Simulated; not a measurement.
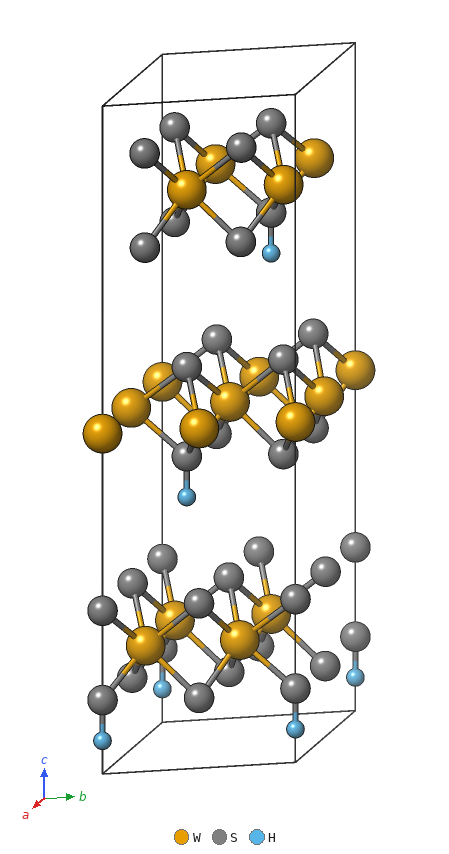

Ball-and-stick representation of a periodic structure, projected slightly off an axis. The frame is the drawn cell (a repeat of the simulation cell); atoms at its boundary are shown with their periodic copies.

Unit-cell dimensions: a = 6.375 Å, b = 6.375 Å, c = 22.423 Å, α = 90.00°, β = 90.00°, γ = 120.00°.

Sticks mark H–S up to 1.66 Å, S–W up to 3.04 Å (cut-off distances).

The composition is HW4S8.

Question: Which atoms are bonded to W?

Answer: Six S in a trigonal prismatic arrangement at about 2.4 Å. Some metal-metal contacts may not be counted.

Question: How is H coordinated?

Answer: Each H has one S at about 1.4 Å.

Question: Describe the connectivity.

Answer: The contacts within bonding distance build HW4S8 layers parallel to (001).

The structure comes from a structure listed in the Materials Project, repeated into a supercell with a point defect put in. Later steps of the study changed the cell or its atoms. The atoms were relaxed in a fixed cell with DFT PBE, scalar-relativistic, plane waves, PAW.

Cost: a run of the PBE relaxation behind this (13 atoms in its input) took 68 s of wall time on 4 threads of Intel Xeon Platinum 8488C (Sapphire Rapids), with a peak memory of 0.85 GiB. The host was shared, so the time is rough. The program was a development build.
